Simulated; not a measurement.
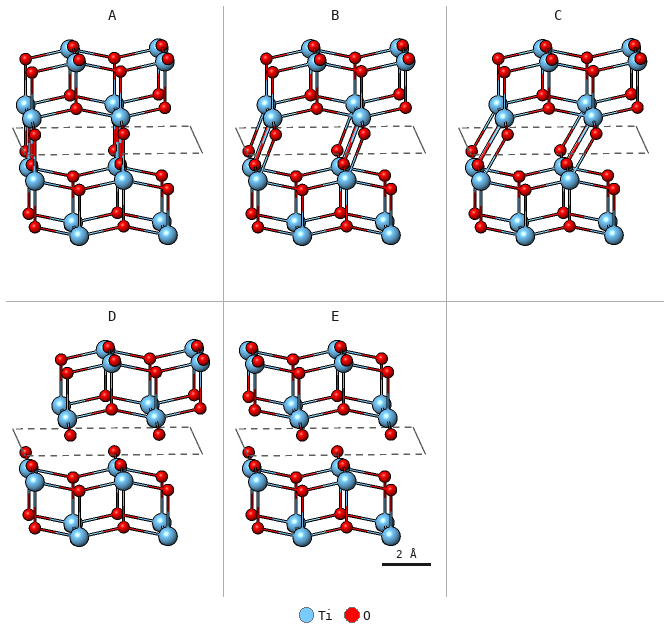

Frames of a one-coordinate scan of a crystal of TiO2 (I4_1/amd). Style: ball-and-stick. Shown: the layers on both sides of the dashed plane, from the side, nearly along that plane.

Theory: DFT PBEsol, scalar-relativistic, plane waves, PAW. Settings: plane-wave cutoff 420 eV; k-point mesh 7 × 7 × 3; occupations gaussian; smearing width 0.05 eV; no spin polarisation. Energies (free energies at the smearing named) are counted from the relaxed crystal.

What is being scanned?

Answer. The crystal above a cut along the (0 0 1) plane of the conventional cell (between a plane of O below and one of O above, 1.58 Å apart) is slid rigidly by fractions of an in-plane lattice vector 3.77 Å long (a generalised stacking fault). In the frames the slip is 0.00 (A), 0.20 (B), 0.30 (C), 0.40 (D), 0.50 (E). One cut stands in each cell, which starts 9.5 Å high; nothing is relaxed, and the dashed outline marks the cut. Their energies are 0 mJ/m², 406 mJ/m², 995 mJ/m², 1604 mJ/m², 1867 mJ/m².

Timing: 6 of the runs behind this (PBEsol single point; inputs of 12 atoms) took 6.5 to 15 s of wall time each (median 12 s), on 2 threads of Intel Xeon Platinum 8259CL (Skylake/Cascade Lake). The hosts were shared, so the times are rough. The program was a development build.
